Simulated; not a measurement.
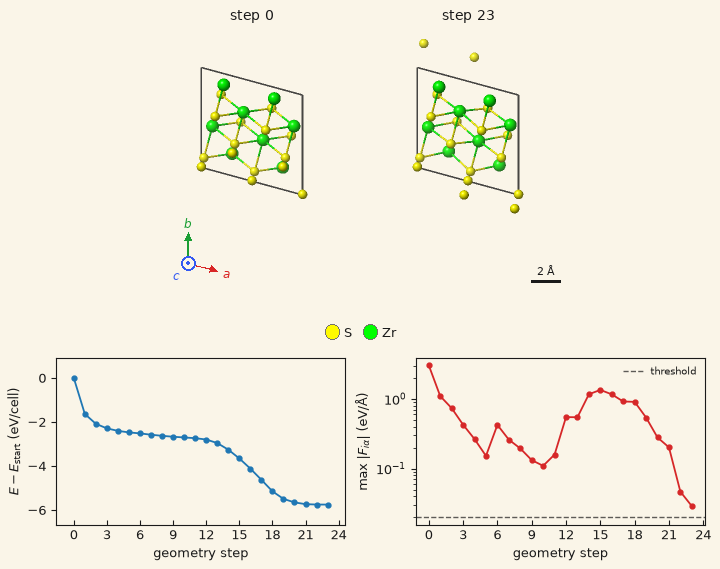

First and last geometry of a relaxation of a slab of composition ZrS₂ (cut from the P-3m1 phase), with the history of the run. Style: ball-and-stick. Shown: the 2 × 1 repeat of the cell, outlined in the plane, without the vacuum, along the c axis.

Case: (1 0 1) slab, atoms relaxed. The slab is the (1 0 1) face of ZrS2.

The calculation used DFT PBEsol, scalar-relativistic, plane waves, PAW. Set-up: plane-wave cutoff 420 eV; k-point mesh 8 × 4 × 1; occupations gaussian; smearing width 0.05 eV; no spin polarisation; dipole correction; atoms relaxed in a fixed cell; force threshold 0.02 eV/Å; at most 60 steps.

Question: Did the run converge, and what did it change?

Answer: The run was cut off at its time limit before the relaxation converged, so the last structure is only a point on the way. The largest moves relative to the layer's centre, 3.13 Å, are those of S atoms. By element the largest moves are S 3.13 Å, Zr 0.16 Å. The cell stays as it was. Some distances before and after: S–Zr 4.433 → 2.428 Å, S–Zr 2.549 → 2.428 Å, S–Zr 2.549 → 2.612 Å, S–Zr 2.549 → 2.497 Å. New near contacts form: S–Zr (4.43 → 2.43 Å). Bond angles that change, for instance: S–Zr–S 180.0° → 107.2°, S–Zr–S 90.7° → 160.7°, S–Zr–S 90.7° → 84.6°. After 23 geometry steps the energy has fallen by 5.749 eV per cell of the calculation. Largest force component: 3 eV/Å at the start, 0.029 eV/Å at the end. The run took 38 min on 1 thread of Arm Neoverse V1 (shared host), peak memory 1 GiB.
